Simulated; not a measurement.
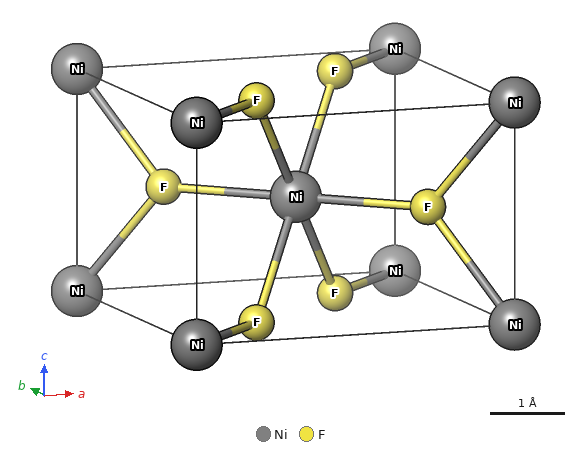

The figure gives a ball-and-stick picture of the atoms, viewed slightly off an axis. Atoms at the boundary of the simulation cell (the box) are drawn once for each face, edge or corner they touch.

```
CELL_PARAMETERS angstrom
4.64629 0.00000 0.00000
0.00000 4.64629 0.00000
0.00000 0.00000 3.08074
ATOMIC_POSITIONS crystal
Ni 0.00000 0.00000 0.00000
Ni 0.50000 0.50000 0.50000
F 0.30200 0.30200 0.00000
F 0.19800 0.80200 0.50000
F 0.69800 0.69800 0.00000
F 0.80200 0.19800 0.50000
```

Electronic-structure method: unnamed code, DFT, PAW plane waves, r2SCAN. Parameters: a 500 eV plane-wave basis, k-mesh 5×5×8, Fermi-Dirac smearing of 0.048 eV, collinear spins.

Q: Predict the magnetic state of this cell.

A: In the lowest state found: antiferromagnetic (within this cell). Site moments: 1 Ni +1.7 μB and 1 Ni −1.7 μB. The net spin moment of the whole cell is 0.0 μB.

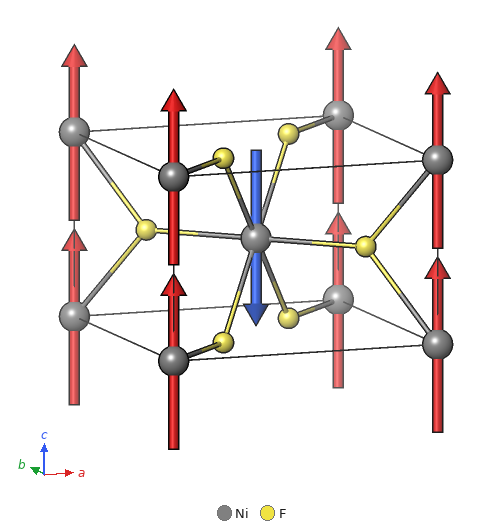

Arrows are the site magnetic moments above 0.25 μB (those induced on non-metal atoms are left out); longer means larger, and red and blue are up and down (without spin-orbit coupling the axis itself is arbitrary).

Provenance: a structure as deposited in the Crystallography Open Database, scaled to 99.7 % of the listed volume; not relaxed. A calculation with the program used it as input.

The run behind this (6 atoms in its input) needed 2.4 min of wall time on one thread (processor not recorded). The program was a development build.
